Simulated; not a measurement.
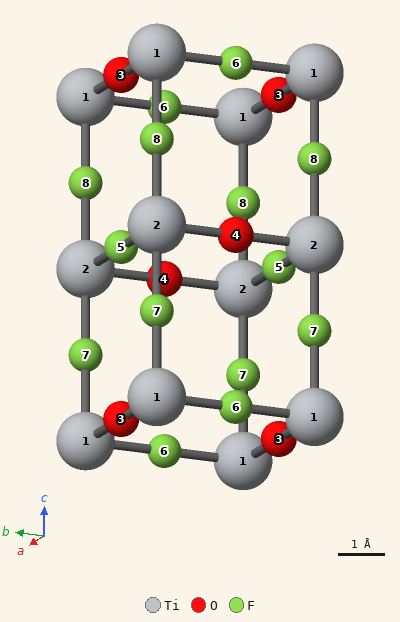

**Figure 1.** The structure as given in the input (ball-and-stick view of the cell of the calculation, seen at an oblique angle; atoms are numbered from 1 in the order of the input). Near neighbours in the crystal (not all of them lie inside the picture): Ti has 4 F at 1.88 to 1.95 Å and 2 O at 1.88 Å; O has 2 Ti at 1.88 Å; F has 2 Ti at 1.88 to 1.95 Å.

# Band-structure calculation, with input and output: TiOF$_{2}$ (part 1 of 2)

The run: band-structure calculation of TiOF$_{2}$ (8 atoms in the cell). Method and program: DFT, HSE06, plane waves, PAW, no spin polarisation (unnamed code).

The structure derives from a Materials Project entry. The geometry comes from this level: r2SCAN. Figures and captions count atoms from 1; the log counts them from 0 in places.

Output:
```
Warning: output.stress: scf.convergence.dr2_threshold = 1e-7 eV (the SCF's general default) is looser than the 8e-10 eV advised for a printed stress (1e-10 eV for each atom of the cell: 8). What an SCF threshold leaves in a stress goes as its square root, and in the free energy as the threshold itself, and one threshold admits the most on a small cell: of the crystals measured, under no hybrid functional and no lock of the moments, on runs that ended without the residual-converged pass, on stresses that held no estimate of that error, the worst erred by over 100 MPa in a component at 1e-7 eV an atom and by under 5 at 1e-10. Set scf.convergence.dr2_threshold to 8e-10 eV or tighter. The threshold is an SCF's pass mark: one that does not reach it within its budget of iterations ends unconverged, or closes short of it on a stop that the run arms, and scf.convergence.dr2_threshold's page says what that costs each kind of run
Warning: output.stress: scf.exx.energy_threshold = 1e-6 eV is looser than the 8e-8 eV advised for a stress under a hybrid functional (1e-8 eV for each atom of the cell: 8). Every SCF of the exchange loop can meet its threshold on dr2 while the loop round them stops early: no threshold on dr2 bounds what that leaves in the stress. Set scf.exx.energy_threshold to 8e-8 eV or tighter. The threshold is the loop's pass mark: a loop that does not reach it within its budget of cycles ends unconverged, and scf.exx.energy_threshold's page has the law
scf.n_extra_bands = 6 over 32 filled bands (N_el = 64.0): the run solves 38 bands
Engine: dft, aarch64-unknown-linux-gnu
Pseudopotentials: kind: paw
Pseudopotential: Ti, paw, valence charge 12, recommended cutoff 420 eV (normal), Ti.paw
Pseudopotential: O, paw, valence charge 6, recommended cutoff 420 eV (normal), O.paw
Pseudopotential: F, paw, valence charge 7, recommended cutoff 420 eV (normal), F.paw
Functional definition: HSE06
  parameter a = 0.25
  parameter omega = 0.11/bohr
  exchange = pbe_x - a*pbe_x_sr(omega) + a*exact_x_sr(omega)
  correlation = pbe_c
davidson cushion auto → on  (no smearing: the cushion is to keep the highest requested band from converging to the state above it; pin scf.eigensolver.cushion to override)
Crystal: 8 atoms, lattice volume = 110.545 Å³
Basis set: ecut = 420 eV, 2131 PW (Γ), exchange–correlation on 54×54×108 points (8 copies of the dense FFT grid, shifted against one another)
Bands: 38, of which v1, the nominal top of the filled ones, is band 32 counted from 1 (31 counted from 0)
Symmetry: 16 space group operations
Space group: P42/mmc (ITA 131), of the structure as read, at distance tolerance 4.8e-5 Å
k-points: 12 of 32
Non-local potential: Ti, projectors of the file, l = 0: 3, l = 1: 2, l = 2: 3, l = 3: 1
Non-local potential: O, projectors of the file, l = 0: 2, l = 1: 2, l = 2: 1
Non-local potential: F, projectors of the file, l = 0: 2, l = 1: 2, l = 2: 1
PAW form: soft (Blöchl's): semilocal exchange-correlation on the pseudo side does not see the compensation charge
PAW frozen core: Ti, regenerated for the run's functional, and the local potential with it (the file was generated under x = pbe(κ = 0.804, μ = 0.2195149727645171), c = pbe(β = 0.06672455060314922))
PAW frozen core: O, regenerated for the run's functional, and the local potential with it (the file was generated under x = pbe(κ = 0.804, μ = 0.2195149727645171), c = pbe(β = 0.06672455060314922))
PAW frozen core: F, regenerated for the run's functional, and the local potential with it (the file was generated under x = pbe(κ = 0.804, μ = 0.2195149727645171), c = pbe(β = 0.06672455060314922))
PAW one-centre angular grid: Ti, 590 points (default); XC on 64 Gauss nodes
PAW one-centre angular grid: O, 110 points (default); XC on 96 Gauss nodes
PAW one-centre angular grid: F, 110 points (default); XC on 64 Gauss nodes
Initial density: superposition of atomic densities (neutral atoms: chi_scale 0, normalization atom), corrected by the library's trained network
Initial wavefunctions: pseudopotential atomic-orbital guess
Functional: x = pbe(κ = 0.804, μ = 0.2195149727645171), c = pbe(β = 0.06672455060314922), warm-up for x = pbe(κ = 0.804, μ = 0.2195149727645171) + 0.25 (exact − pbe) at short range (hse, ω = 0.20786987370883472 Å⁻¹), c = pbe(β = 0.06672455060314922); HSE06 as pw.x's `hse` composes it (authors' and Libxc's form: `xc: wpbeh`)
SCF iter   1: F=—  HF=-9376.888738 eV  |F-HF|=—  |Δ(HF+E_count)|=         —  Δρ=3.93e-3  dr2=1.56e-2  ethr=1.77e-3  ⟨swp⟩=5.5  Hψ=2002  notcnv=0
preconditioner: auto → none  [insulator: Δε(μ)=2.080 eV  Ē_g=10.996 eV  n_scr=30 (ndim 8)  ℏωp=24.5 eV  f_vac=0.239]
SCF iter   2: F=—  HF=-9376.896227 eV  |F-HF|=—  |Δ(HF+E_count)|=   7.49e-3  Δρ=6.53e-3  dr2=4.74e-2  ethr=2.44e-5  ⟨swp⟩=4.2  Hψ=1477  notcnv=0  defer=2
SCF iter   3: F=—  HF=-9376.889184 eV  |F-HF|=—  |Δ(HF+E_count)|=   7.04e-3  Δρ=1.47e-3  dr2=1.64e-3  ethr=2.44e-5  ⟨swp⟩=3.8  Hψ=1178  notcnv=0
SCF iter   4: F=-9376.888942 eV  HF=-9376.889244 eV  |F-HF|=3.01e-4  |Δ(HF+E_count)|=   5.94e-5  Δρ=7.36e-4  dr2=3.75e-4  ethr=2.56e-6  ⟨swp⟩=3.0  Hψ=1166  notcnv=0
SCF 1 stopped early in 4 iterations: F = -9376.888942 eV  dr2 = 3.75e-4
  greatest PAW one-centre occupation: 0.999 electrons in one spin orbital (limit 2), on the Ti atom at site 1 (counted from 0), in its partial waves of l = 0
Initial density: handed on by an earlier stage of this run
Initial wavefunctions: those handed on with the density
Functional: x = pbe(κ = 0.804, μ = 0.2195149727645171) + 0.25 (exact − pbe) at short range (hse, ω = 0.20786987370883472 Å⁻¹), c = pbe(β = 0.06672455060314922); HSE06 as pw.x's `hse` composes it (authors' and Libxc's form: `xc: wpbeh`)
Exchange kernel: α = 0.2500, screened, ω = 0.2079 Å⁻¹, Wigner–Seitz truncation, v(0) = 1029.6044 eV·Å³, q-mesh 4×4×2, nearest image of the exchange supercell L = 15.06 Å, pair-density grid 20×20×40, without the augmentation charges, whose exchange is taken in its separable form by FFT convolution over the k-point mesh (sized by the pseudopotential files, 25×25×54 at the most), smooth part of the exact exchange by density-matrix convolution
Frozen-core exchange: fock
SCF iter   1: F=—  HF=-9375.269516 eV  |F-HF|=—  |Δ(HF+E_count)|=         —  Δρ=3.02e-2  dr2=1.46e0  ethr=5.86e-6  ⟨swp⟩=6.8  Hψ=2273  notcnv=0
preconditioner: auto → none  [insulator: Δε(μ)=4.446 eV  Ē_g=14.333 eV  n_scr=30 (ndim 8)  ℏωp=24.5 eV  f_vac=0.241]
SCF iter   2: F=—  HF=-9375.167655 eV  |F-HF|=—  |Δ(HF+E_count)|=   1.02e-1  Δρ=3.58e-2  dr2=1.49e0  ethr=5.86e-6  ⟨swp⟩=6.0  Hψ=2092  notcnv=0
SCF iter   3: F=—  HF=-9374.894997 eV  |F-HF|=—  |Δ(HF+E_count)|=   2.73e-1  Δρ=5.58e-3  dr2=4.39e-2  ethr=5.86e-6  ⟨swp⟩=5.0  Hψ=1943  notcnv=0
SCF iter   4: F=—  HF=-9374.945281 eV  |F-HF|=—  |Δ(HF+E_count)|=   5.03e-2  Δρ=4.64e-3  dr2=3.37e-2  ethr=5.86e-6  ⟨swp⟩=4.0  Hψ=1485  notcnv=0
SCF iter   5: F=—  HF=-9374.937131 eV  |F-HF|=—  |Δ(HF+E_count)|=   8.15e-3  Δρ=1.22e-3  dr2=7.38e-4  ethr=5.86e-6  ⟨swp⟩=4.0  Hψ=1413  notcnv=0
SCF iter   6: F=—  HF=-9374.938145 eV  |F-HF|=—  |Δ(HF+E_count)|=   1.01e-3  Δρ=7.44e-4  dr2=5.02e-4  ethr=9.17e-7  ⟨swp⟩=3.2  Hψ=1193  notcnv=0
iter 7 solved again at ethr=3.12e-8 eV; its pass at ethr=7.59e-7 eV (dr2=2.00e-5 eV) is discarded
SCF iter   7: F=-9374.938023 eV  HF=-9374.938037 eV  |F-HF|=1.44e-5  |Δ(HF+E_count)|=   1.08e-4  Δρ=1.54e-4  dr2=3.63e-5  ethr=3.12e-8  ⟨swp⟩=3.0  Hψ=2186  notcnv=0
SCF 2 stopped early in 7 iterations: F = -9374.938023 eV  dr2 = 3.63e-5
  greatest PAW one-centre occupation: 0.999 electrons in one spin orbital (limit 2), on the Ti atom at site 0 (counted from 0), in its partial waves of l = 0
hybrid outer 1: dexx = +5.976e-2 eV, tail = 2.05e-4 eV
Exchange kernel: α = 0.2500, screened, ω = 0.2079 Å⁻¹, Wigner–Seitz truncation, v(0) = 1029.6044 eV·Å³, q-mesh 4×4×2, nearest image of the exchange supercell L = 15.06 Å, pair-density grid 20×20×40, without the augmentation charges, whose exchange is taken in its separable form by FFT convolution over the k-point mesh (sized by the pseudopotential files, 25×25×54 at the most), smooth part of the exact exchange by density-matrix convolution
Frozen-core exchange: fock
SCF iter   1: F=—  HF=-9374.937005 eV  |F-HF|=—  |Δ(HF+E_count)|=         —  Δρ=9.55e-5  dr2=9.15e-6  ethr=1.60e-6  ⟨swp⟩=3.0  Hψ=1100  notcnv=0
preconditioner: auto → none  [insulator: Δε(μ)=3.462 eV  Ē_g=13.432 eV  n_scr=30 (ndim 8)  ℏωp=24.5 eV  f_vac=0.247]
SCF iter   2: F=—  HF=-9374.937004 eV  |F-HF|=—  |Δ(HF+E_count)|=   4.46e-7  Δρ=3.89e-5  dr2=1.73e-6  ethr=1.15e-8  ⟨swp⟩=4.0  Hψ=1375  notcnv=0
SCF iter   3: F=—  HF=-9374.937010 eV  |F-HF|=—  |Δ(HF+E_count)|=   6.29e-6  Δρ=3.86e-5  dr2=1.14e-6  ethr=1.61e-9  ⟨swp⟩=4.2  Hψ=1454  notcnv=0
SCF iter   4: F=—  HF=-9374.937010 eV  |F-HF|=—  |Δ(HF+E_count)|=   2.76e-7  Δρ=1.12e-5  dr2=2.21e-7  ethr=1.61e-9  ⟨swp⟩=3.0  Hψ=1124  notcnv=0
SCF iter   5: F=—  HF=-9374.937010 eV  |F-HF|=—  |Δ(HF+E_count)|=   3.31e-8  Δρ=6.25e-6  dr2=7.93e-8  ethr=2.96e-10  ⟨swp⟩=3.8  Hψ=1195  notcnv=0
SCF iter   6: F=—  HF=-9374.937010 eV  |F-HF|=—  |Δ(HF+E_count)|=   2.67e-7  Δρ=6.34e-6  dr2=2.08e-8  ethr=8.51e-11  ⟨swp⟩=4.3  Hψ=1337  notcnv=0
SCF iter   7: F=-9374.937010 eV  HF=-9374.937010 eV  |F-HF|=2.40e-9  |Δ(HF+E_count)|=   5.40e-9  Δρ=2.16e-6  dr2=7.18e-9  ethr=3.05e-11  ⟨swp⟩=2.5  Hψ=1019  notcnv=0
SCF 3 converged in 7 iterations: F = -9374.937010 eV  dr2 = 7.18e-9
  Residual-converged pass: ⟨swp⟩=3.0  Hψ=1115  notcnv=0  max |occ|·‖R‖ = 2.4e-6 eV (tolerance 2.4e-6 eV)  dr2=6.97e-9  dr2_onsite=2.59e-10  max |Δocc| = 0.0e0
hybrid outer 2: dexx = +7.944e-6 eV, tail = 1.26e-7 eV, Δε = 4.74e-3 eV (about 1.25e-4 eV left of the loop's levels)
Exchange kernel: α = 0.2500, screened, ω = 0.2079 Å⁻¹, Wigner–Seitz truncation, v(0) = 1029.6044 eV·Å³, q-mesh 4×4×2, nearest image of the exchange supercell L = 15.06 Å, pair-density grid 20×20×40, without the augmentation charges, whose exchange is taken in its separable form by FFT convolution over the k-point mesh (sized by the pseudopotential files, 25×25×54 at the most), smooth part of the exact exchange by density-matrix convolution
Frozen-core exchange: fock
SCF iter   1: F=—  HF=-9374.937011 eV  |F-HF|=—  |Δ(HF+E_count)|=         —  Δρ=9.04e-6  dr2=9.96e-8  ethr=9.82e-10  ⟨swp⟩=3.2  Hψ=1039  notcnv=0
preconditioner: auto → none  [insulator: Δε(μ)=3.463 eV  Ē_g=13.431 eV  n_scr=30 (ndim 8)  ℏωp=24.5 eV  f_vac=0.247]
SCF iter   2: F=-9374.937011 eV  HF=-9374.937011 eV  |F-HF|=5.46e-10  |Δ(HF+E_count)|=   2.34e-8  Δρ=9.94e-7  dr2=2.60e-9  ethr=1.52e-10  ⟨swp⟩=3.0  Hψ=1115  notcnv=0
SCF 4 converged in 2 iterations: F = -9374.937011 eV  dr2 = 2.60e-9
  Residual-converged pass: ⟨swp⟩=3.0  Hψ=1219  notcnv=0  max |occ|·‖R‖ = 2.4e-6 eV (tolerance 2.4e-6 eV)  dr2=2.51e-9  dr2_onsite=1.79e-10  max |Δocc| = 0.0e0
```

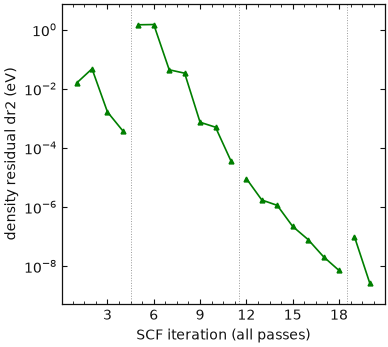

**Figure 2.** Convergence of the self-consistent field: density residual dr2 against the SCF iteration. The run starts with a semilocal functional; after that each stretch between dotted lines is one SCF of the hybrid functional between two exact rebuilds of the exchange operator by the outer loop. Early passes are stopped at a loose threshold. The passes take 4, 7, 7 and 2 iterations.

```
hybrid outer 3: dexx = +1.104e-8 eV, tail = 5.63e-9 eV, Δε = 2.04e-4 eV (about 4.46e-5 eV left of the loop's levels), ΔF = 8.67e-19 eV/Å (tail 4.34e-4)
NSCF: frozen V_eff on 6 k-points
hybrid SCF converged: 3 outer / 16 inner (+4 warm-up), last move |dexx| = 1.10e-8 eV, tail = 5.63e-9 eV
Stability not checked: this state was not tested for a lower state beside it, because the functional holds exact exchange (a hybrid, or Hartree-Fock), whose exchange loop this test does not read (fock_operator; see scf.lower_state_search)
Free energy (F): -9374.937011 eV
Frozen-core exchange: fock
Harris-Foulkes:  -9374.937011 eV  (|F-HF|=5.46e-10)
Internal energy: -9374.937011 eV  (E = F + TS)
E sigma→0 (E₀):  -9374.937011 eV
Fermi energy:    2.223131 eV
--- Per-component energies (eV) ---
  E_band       = -945.059728
  E_kinetic    = 1724.410826
  E_local      = -6343.653369  (includes V_loc(G=0)·N_el)
  E_nonlocal   = 379.846228
  E_hartree    = 2474.490057
  E_xc         = -531.102238
  E_vxc        = -669.382623  (∫ρ·V_xc dr)
  E_exx        = -224.096298  (= α·E_x^exact, valence–valence)
  E_paw        = -3111.500077  (= ΣΔE_a)
  E_vpaw       = -537.082624  (= ΣTr[D̂ρ^β])
  E_aug_tail   = 0.013238  (compensation charges beyond the density's cutoff)
  E_ewald      = -3742.827378
  E_core_change = -0.517987  (= ΣΔE_core)
  E_smearing   = -0.000000  (= −TS)
  E_closure    = -0.000012  (closes the sum)
  Σ components = -9374.937011   (vs F -9374.937011, Δ=0.00e0)
--- Forces (eV/Å), atoms counted from 1 ---
  atom   1  Ti     0.00000000    -0.00000000    -0.00000000
  atom   2  Ti     0.00000000    -0.00000000    -0.00000000
  atom   3  O      0.00000000     0.00000000     0.00000000
  atom   4  O      0.00000000    -0.00000000    -0.00000000
  atom   5  F      0.00000000     0.00000000     0.00000000
  atom   6  F      0.00000000    -0.00000000     0.00000000
  atom   7  F      0.00000000     0.00000000     0.00000000
  atom   8  F     -0.00000000     0.00000000    -0.00000000
  max |Σ_I F_I| component: 4.15e-28 eV/Å
--- Stress (GPa, compression-positive) ---
       -1.870095       0.000000       0.000000
        0.000000      -1.870095       0.000000
        0.000000       0.000000      -0.194670
  P = ⅓ Tr σ = -1.3116 GPa (-13.116 kbar)
--- Band table (eV; the first three rows and the last of 12) ---
```

The HSE06 single point behind this (8 atoms in its input) took 30 s on 4 threads of Arm Neoverse V2, with a peak memory of 1.4 GiB. The command was `dft run input.yaml --threads 4 --pin off --max-ram 5529MiB --backend cpu --events-out ev --progress --plain --runs-dir out`. The host was shared with other jobs. The unnamed code was a development build.
